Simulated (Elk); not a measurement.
## Run report: WN₂, single-point calculation

The run: single-point calculation of WN₂ (R-3m, 3 atoms in the cell). Method and program: DFT, LDA (Perdew-Wang), all-electron APW+lo, speed of light scaled, Dirac cores, scalar-relativistic bands with second-variational spin-orbit coupling (Elk 11.2.3 (patched build)).

The structure derives from an entry of the Crystallography Open Database. The run did not end well. It belongs to a series of runs on one base structure; here: speed of light scaled by 0.9.

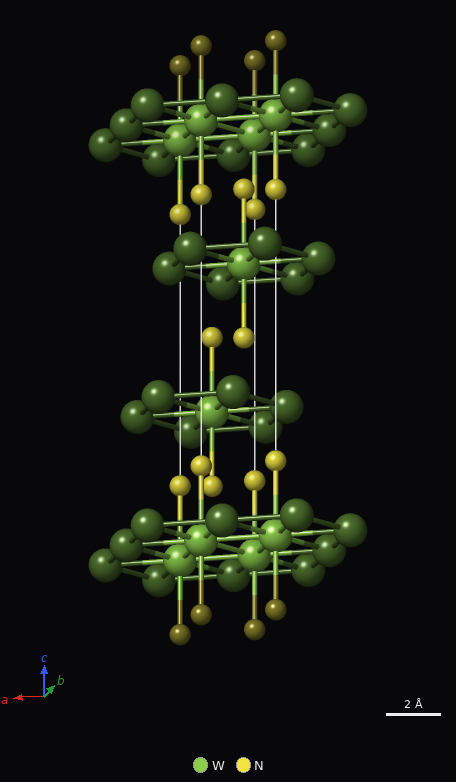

Figure 1. The structure as given in the input (ball-and-stick view of the cell 3 times as large as that of the calculation, set on its symmetry axes, seen at an oblique angle; neighbours outside the cell are drawn fainter). An atom can appear more than once, as a periodic image.

**Input (elk.in)**
```
tasks
  0
  21
  115
  110

xctype
  3

rgkmax
  7.5

gmaxvr
  14.0

lmaxapw
  8

lmaxo
  6

lmaxi
  3

nrmtscf
  1.5

nempty
  12

epspot
  1e-06

epsengy
  1e-05

maxscl
  120

lradstp
  4

swidth
  0.002

solscf
  0.9

tforce
  .false.

spinorb
  .true.

sppath
  './'

avec
  2.73065425008 1.57654396639 10.33050281468
  -2.73065425008 1.57654396639 10.33050281468
  0.00000000000 -3.15308793278 10.33050281468

atoms
  2
  'W.in'
  1
  0.000000000000 0.000000000000 0.000000000000   0.000 0.000 0.000
  'N.in'
  2
  0.177000000000 0.177000000000 0.177000000000   0.000 0.000 0.000
  0.823000000000 0.823000000000 0.823000000000   0.000 0.000 0.000

ngridk
  13 13 13

plot1d
  9 40
  0.0000000000 0.0000000000 0.0000000000
  0.5000000000 0.5000000000 0.5000000000
  0.8178066751 0.1821933249 0.5000000000
  0.5000000000 -0.1821933249 0.1821933249
  0.5000000000 0.0000000000 -0.0000000000
  0.0000000000 0.0000000000 0.0000000000
  0.3410966624 -0.3410966624 0.0000000000
  0.6589033375 0.0000000000 0.3410966625
  0.5000000000 0.0000000000 0.5000000000
```

Machine: 1 thread of Intel Xeon (Granite Rapids), 32 GiB of memory available, shared host.

Launch command:
```bash
OMP_NUM_THREADS=1 elk
```

**INFO.OUT (set-up, first and last loops)**
```
┌─────────────────────────┐
│ Elk code version 11.2.3 │
└─────────────────────────┘

All units are atomic (Hartree, Bohr, etc.)

┌─────────────────────────────────────────────────┐
│ Ground-state run starting from atomic densities │
└─────────────────────────────────────────────────┘

Lattice vectors :
   2.730654250       1.576543966       10.33050281
  -2.730654250       1.576543966       10.33050281
   0.000000000      -3.153087933       10.33050281

Reciprocal lattice vectors :
   1.150490822      0.6642361859      0.2027389315
  -1.150490822      0.6642361859      0.2027389315
 -0.3043211185E-16  -1.328472372      0.2027389315

Unit cell volume      :    266.8366697
Brillouin zone volume :   0.9295956727

Muffin-tin inner radius fraction :   0.1000000000E-01

Nuclei treated as point charges

Species : 1 (W)
 parameters loaded from : W.in
 name : tungsten
 nuclear charge    :   -74.00000000
 electronic charge :    74.00000000
 atomic mass :    335119.8193
 muffin-tin radius :    2.370000000
 number of radial points in muffin-tin :   1049
 inner part over the whole radius :   0.9959383455E-02
 number on inner part of muffin-tin    :    757
 approximate nuclear radius :   0.1010025921E-03
 number of mesh points to nuclear radius :    411
 atomic positions (lattice), magnetic fields (Cartesian) :
  1 :   0.00000000  0.00000000  0.00000000    0.00000000  0.00000000  0.00000000

Species : 2 (N)
 parameters loaded from : N.in
 name : nitrogen
 nuclear charge    :   -7.000000000
 electronic charge :    7.000000000
 atomic mass :    25532.65216
 muffin-tin radius :    1.520000000
 number of radial points in muffin-tin :    449
 inner part over the whole radius :   0.9444319590E-02
 number on inner part of muffin-tin    :    309
 approximate nuclear radius :   0.4939692610E-04
 number of mesh points to nuclear radius :    139
 atomic positions (lattice), magnetic fields (Cartesian) :
  1 :   0.17700000  0.17700000  0.17700000    0.00000000  0.00000000  0.00000000
  2 :  -0.17700000 -0.17700000 -0.17700000    0.00000000  0.00000000  0.00000000

Total number of atoms per unit cell :    3
Total muffin-tin volume :    85.18185111
 ratio of muffin-tin to unit cell volume :   0.3192284300

Spin treatment :
 spin-polarised
 spin-orbit coupling
 global magnetic field (Cartesian) :    0.000000000       0.000000000       0.000000000
 non-collinear magnetisation

Number of Bravais lattice symmetries :   12
Number of crystal symmetries         :   12
Crystal has inversion symmetry
Real symmetric eigensolver will be used

k-point grid :     13    13    13
k-point offset :    0.000000000       0.000000000       0.000000000
k-point set is reduced with full crystal symmetry group
Total number of k-points :      231

Muffin-tin radius times maximum |G+k| :    7.500000000
 using average radius
Maximum |G+k| for APW functions       :    4.158964880
Maximum (1/2)|G+k|²                   :    8.648494436
Maximum |G| for potential and density :    14.00000000
Constant for pseudocharge density :    8
 order of it for each species :   15  15
 order of it for pair densities of each species (exact exchange by exxq0 0: 15) :   15   7
Radial integration step length :    4

G-vector grid sizes :     49    49    49
Number of G-vectors :    12335

Maximum angular momentum used for
 APW functions            :    8
 outer part of muffin-tin :    6
 inner part of muffin-tin :    3

Total nuclear charge    :   -88.00000000
Total core charge       :    50.00000000
Total valence charge    :    38.00000000
Total excess charge     :    0.000000000
Total electronic charge :    88.00000000

Effective Wigner radius, rₛ :   0.8978933258

Number of empty states         :     36
Total number of valence states :    112
Total number of core states    :     50

Third-order local-orbitals added for an l without core states : T
Total number of local-orbitals :     55

Exchange-correlation functional :      3     0     0
 Perdew-Wang/Ceperley-Alder, Phys. Rev. B 45, 13244 (1992)
 gradient requirement :    0
 local density approximation (LDA)

Smearing type :    3
 Fermi-Dirac
Smearing width :   0.2000000000E-02
Effective electronic temperature (K) :    631.5500496

Mixing type :    3
 Broyden mixing, J. Phys. A: Math. Gen. 17, L317 (1984)

Kohn-Sham potential initialised from atomic data

┌──────────────────────────────┐
│ Self-consistent loop started │
└──────────────────────────────┘

┌─────────────────┐
│ Loop number : 1 │
└─────────────────┘

Energies :
 Fermi                       :     0.18707922410253
 sum of occupied eigenvalues :     -10162.794851300
 electron kinetic            :      19270.877961246
 core electron kinetic       :      18617.766591738
 Coulomb                     :     -35455.274658392
 Coulomb potential           :     -29004.797725989
 nuclear-nuclear             :     -1191.7459282846
 electron-nuclear            :     -39540.822055148
 Hartree                     :      5277.2933250415
 Madelung                    :     -20952.875795397
 xc potential                :     -428.87508655103
 xc effective B-field        :    -0.65232049261296E-06
 external B-field            :      0.0000000000000
 exchange                    :     -324.57229590910
 correlation                 :     -8.6084018232071
 electron entropic           :    -0.61240658156369E-03
 total energy                :     -16517.578007285
 (external B-field energy excluded from total)

Density of states at Fermi energy :    44.77893191
 (states/Hartree/unit cell)

Estimated indirect band gap :   0.1378114415E-03
 from k-point 230 to k-point 185
Estimated direct band gap   :   0.8330517713E-02
 at k-point 222

Charges :
 core                        :    50.00000000
 valence                     :    38.00000000
 interstitial                :    5.972781145
 muffin-tins (core leakage)
  species : 1 (W)
   atom 1                    :    70.87163043     (  0.2060553989E-05)
  species : 2 (N)
   atom 1                    :    5.577794212     (  0.2898207956E-05)
   atom 2                    :    5.577794212     (  0.2898207956E-05)
 total in muffin-tins        :    82.02721885
 total calculated charge     :    87.99974840
 total charge                :    88.00000000
 error                       :   0.2515991223E-03

Moments :
 interstitial                :  -0.3747512358E-21  0.3515120244E-26  0.1463734064E-26
 muffin-tins
  species : 1 (W)
   atom 1                    :   0.1159657398E-21  0.9432156357E-22  0.2427694459E-22
  species : 2 (N)
   atom 1                    :  -0.3961950249E-19  0.7893606633E-19   0.000000000
   atom 2                    :  -0.3961950249E-19  0.7893606633E-19  0.5773807740E-35
 total in muffin-tins        :  -0.7912303925E-19  0.1579664542E-18  0.2427694459E-22
 total moment                :  -0.7949779048E-19  0.1579664577E-18  0.2427840832E-22

┌─────────────────┐
│ Loop number : 2 │
└─────────────────┘

Energies :
 Fermi                       :     0.18804173039205
 sum of occupied eigenvalues :     -10162.904861326
 electron kinetic            :      19270.850160947
 core electron kinetic       :      18617.723966267
 Coulomb                     :     -35455.515858351
 Coulomb potential           :     -29003.864672575
 nuclear-nuclear             :     -1191.7459282846
 electron-nuclear            :     -39542.241782576
 Hartree                     :      5278.4718525101
 Madelung                    :     -20953.583522063
 xc potential                :     -429.89034964188
 xc effective B-field        :    -0.64789445663267E-06
 external B-field            :      0.0000000000000
 exchange                    :     -324.57746969374
 correlation                 :     -8.6083477542391
 electron entropic           :    -0.61926286629854E-03
 total energy                :     -16517.852134115
 (external B-field energy excluded from total)

Density of states at Fermi energy :    45.88572951
 (states/Hartree/unit cell)

Estimated indirect band gap :   0.3023650927E-03
 from k-point 120 to k-point 172
Estimated direct band gap   :   0.8380144527E-02
 at k-point 121

Charges :
 core                        :    50.00000000
 valence                     :    38.00000000
 interstitial                :    5.975160834
 muffin-tins (core leakage)
  species : 1 (W)
   atom 1                    :    70.89753439     (  0.2055382907E-05)
  species : 2 (N)
   atom 1                    :    5.563652387     (  0.2898951568E-05)
   atom 2                    :    5.563652387     (  0.2898951568E-05)
 total in muffin-tins        :    82.02483917
 total calculated charge     :    87.99974432
 total charge                :    88.00000000
 error                       :   0.2556819322E-03

Moments :
 interstitial                :   0.2367126500E-17 -0.1284885770E-22  0.4144524589E-23
 muffin-tins
  species : 1 (W)
   atom 1                    :   0.2554797970E-21  0.1567483578E-21  0.1696760746E-21
  species : 2 (N)
   atom 1                    :   0.2666323036E-19 -0.2505400811E-19   0.000000000
   atom 2                    :   0.2666323036E-19 -0.2505400811E-19  0.2051469437E-36
 total in muffin-tins        :   0.5358194052E-19 -0.4995126785E-19  0.1696760746E-21
 total moment                :   0.2420708441E-17 -0.4996411671E-19  0.1738205992E-21

RMS change in Kohn-Sham potential (target) :   0.1130903231     (  0.1000000000E-05)
Absolute change in total energy (target)   :   0.2741268298     (  0.1000000000E-04)

[... loops left out ...]

┌──────────────────┐
│ Loop number : 11 │
└──────────────────┘

Energies :
 Fermi                       :     0.30604698117893
 sum of occupied eigenvalues :     -10157.288909603
 electron kinetic            :      19277.784573753
 core electron kinetic       :      18618.868102937
 Coulomb                     :     -35461.254132909
 Coulomb potential           :     -28992.627659468
 nuclear-nuclear             :     -1191.7459282846
 electron-nuclear            :     -39565.139831596
 Hartree                     :      5295.6316269715
 Madelung                    :     -20964.940303175
 xc potential                :     -442.44582301399
 xc effective B-field        :    -0.87336518893987E-06
 external B-field            :      0.0000000000000
 exchange                    :     -324.78246209017
 correlation                 :     -8.6111708694746
 electron entropic           :    -0.65289883245458E-03
 total energy                :     -16516.863845014
 (external B-field energy excluded from total)

Density of states at Fermi energy :    48.23922093
 (states/Hartree/unit cell)

Estimated indirect band gap :   0.3632285602E-03
 from k-point 91 to k-point 161
Estimated direct band gap   :   0.8660139855E-02
 at k-point 222

Charges :
 core                        :    50.00000000
 valence                     :    38.00000000
 interstitial                :    5.910878551
 muffin-tins (core leakage)
  species : 1 (W)
   atom 1                    :    71.25941148     (  0.1889545210E-05)
  species : 2 (N)
   atom 1                    :    5.414854985     (  0.2856656152E-05)
   atom 2                    :    5.414854985     (  0.2856656152E-05)
 total in muffin-tins        :    82.08912145
 total calculated charge     :    87.99974062
 total charge                :    88.00000000
 error                       :   0.2593779381E-03

Moments :
 interstitial                :   0.5015137975E-15 -0.4681938740E-20  0.2642236370E-21
 muffin-tins
  species : 1 (W)
   atom 1                    :   0.8278449947E-21 -0.2116652074E-21  0.5328980818E-22
  species : 2 (N)
   atom 1                    :   0.3717496334E-19  0.4478960359E-19  0.1506845258E-22
   atom 2                    :   0.3717496334E-19  0.4478960359E-19  0.1506845258E-22
 total in muffin-tins        :   0.7517777166E-19  0.8936754198E-19  0.8342671335E-22
 total moment                :   0.5015889753E-15  0.8468560324E-19  0.3476503503E-21

RMS change in Kohn-Sham potential (target) :   0.4762210829E-04 (  0.1000000000E-05)
Absolute change in total energy (target)   :   0.1180621062E-01 (  0.1000000000E-04)

┌──────────────────┐
│ Loop number : 12 │
└──────────────────┘
```

**File EVALCORE.OUT**
```
Species :    1 (W), atom :    1
 n =  1, l =  0, k =  1 :   -2608.319704
 n =  2, l =  0, k =  1 :   -455.4509692
 n =  2, l =  1, k =  1 :   -435.2952385
 n =  2, l =  1, k =  2 :   -370.6128358
 n =  3, l =  0, k =  1 :   -104.7158156
 n =  3, l =  1, k =  1 :   -95.83897643
 n =  3, l =  1, k =  2 :   -81.80841334
 n =  3, l =  2, k =  2 :   -67.26939004
 n =  3, l =  2, k =  3 :   -64.37698412
 n =  4, l =  0, k =  1 :   -21.38935104
 n =  4, l =  1, k =  1 :   -17.71967869
 n =  4, l =  1, k =  2 :   -14.43953195
 n =  4, l =  2, k =  2 :   -8.581615845
 n =  4, l =  2, k =  3 :   -8.010755064

Species :    2 (N), atom :    1
 n =  1, l =  0, k =  1 :   -13.51947456

Species :    2 (N), atom :    2
 n =  1, l =  0, k =  1 :   -13.51947456
```

**File LINENGY.OUT**
```
Species : 1 (W), atom : 1
 APW functions :
  l = 0, energy derivative = 0 :   0.1500000000
  l = 1, energy derivative = 0 :   0.1500000000
  l = 2, energy derivative = 0 :   0.1500000000
  l = 3, energy derivative = 0 :   0.1500000000
  l = 4, energy derivative = 0 :   0.1500000000
  l = 5, energy derivative = 0 :   0.1500000000
  l = 6, energy derivative = 0 :   0.1500000000
  l = 7, energy derivative = 0 :   0.1500000000
  l = 8, energy derivative = 0 :   0.1500000000
 local-orbital functions :
  l.o. = 1, l = 0, energy derivative = 0 :   0.1500000000
  l.o. = 1, l = 0, energy derivative = 1 :   0.1500000000
  l.o. = 2, l = 1, energy derivative = 0 :   0.1500000000
  l.o. = 2, l = 1, energy derivative = 1 :   0.1500000000
  l.o. = 3, l = 2, energy derivative = 0 :   0.1500000000
  l.o. = 3, l = 2, energy derivative = 1 :   0.1500000000
  l.o. = 4, l = 3, energy derivative = 0 :   0.1500000000
  l.o. = 4, l = 3, energy derivative = 1 :   0.1500000000
  l.o. = 5, l = 3, energy derivative = 0 :   0.1500000000
  l.o. = 5, l = 3, energy derivative = 0 :  -0.6881222637
  l.o. = 6, l = 0, energy derivative = 0 :   0.1500000000
  l.o. = 6, l = 0, energy derivative = 0 :   -2.601071018
  l.o. = 7, l = 1, energy derivative = 0 :   0.1500000000
  l.o. = 7, l = 1, energy derivative = 0 :   -1.132811917
  l.o. = 8, l = 2, energy derivative = 0 :   0.1500000000
  l.o. = 8, l = 2, energy derivative = 0 :   0.4959720683
  l.o. = 9, l = 3, energy derivative = 0 :   0.1500000000
  l.o. = 9, l = 3, energy derivative = 1 :   0.1500000000
  l.o. = 9, l = 3, energy derivative = 2 :   0.1500000000

Species : 2 (N), atom : 1
 APW functions :
  l = 0, energy derivative = 0 :   0.1500000000
  l = 1, energy derivative = 0 :   0.1500000000
  l = 2, energy derivative = 0 :   0.1500000000
  l = 3, energy derivative = 0 :   0.1500000000
  l = 4, energy derivative = 0 :   0.1500000000
  l = 5, energy derivative = 0 :   0.1500000000
  l = 6, energy derivative = 0 :   0.1500000000
  l = 7, energy derivative = 0 :   0.1500000000
  l = 8, energy derivative = 0 :   0.1500000000
 local-orbital functions :
  l.o. = 1, l = 0, energy derivative = 0 :   0.1500000000
  l.o. = 1, l = 0, energy derivative = 1 :   0.1500000000
  l.o. = 2, l = 1, energy derivative = 0 :   0.1500000000
  l.o. = 2, l = 1, energy derivative = 1 :   0.1500000000
  l.o. = 3, l = 0, energy derivative = 0 :   0.1500000000
  l.o. = 3, l = 0, energy derivative = 0 :   0.2557925556
  l.o. = 4, l = 1, energy derivative = 0 :   0.1500000000
  l.o. = 4, l = 1, energy derivative = 1 :   0.1500000000
  l.o. = 4, l = 1, energy derivative = 2 :   0.1500000000

Species : 2 (N), atom : 2
 APW functions :
  l = 0, energy derivative = 0 :   0.1500000000
  l = 1, energy derivative = 0 :   0.1500000000
  l = 2, energy derivative = 0 :   0.1500000000
  l = 3, energy derivative = 0 :   0.1500000000
  l = 4, energy derivative = 0 :   0.1500000000
  l = 5, energy derivative = 0 :   0.1500000000
  l = 6, energy derivative = 0 :   0.1500000000
  l = 7, energy derivative = 0 :   0.1500000000
  l = 8, energy derivative = 0 :   0.1500000000
 local-orbital functions :
  l.o. = 1, l = 0, energy derivative = 0 :   0.1500000000
  l.o. = 1, l = 0, energy derivative = 1 :   0.1500000000
  l.o. = 2, l = 1, energy derivative = 0 :   0.1500000000
  l.o. = 2, l = 1, energy derivative = 1 :   0.1500000000
  l.o. = 3, l = 0, energy derivative = 0 :   0.1500000000
  l.o. = 3, l = 0, energy derivative = 0 :   0.2557925556
  l.o. = 4, l = 1, energy derivative = 0 :   0.1500000000
  l.o. = 4, l = 1, energy derivative = 1 :   0.1500000000
  l.o. = 4, l = 1, energy derivative = 2 :   0.1500000000
```

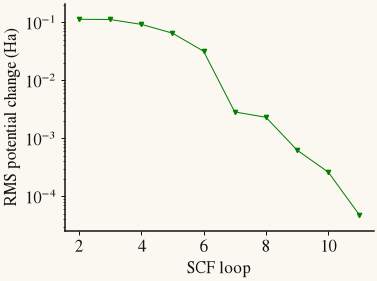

Figure 2. Convergence of the self-consistent field: RMS potential change against the SCF loop. The run ended after 11 loops.

**What the run reported**

| quantity | value |
| --- | --- |
| outcome | stopped at the time limit |
| space group (tolerance 0.01 Å) | R-3m (166) |
| wall time | 15 min |
| peak memory | 0.24 GiB |

**What went wrong**

The run was cut off by its time limit, so the output is incomplete.
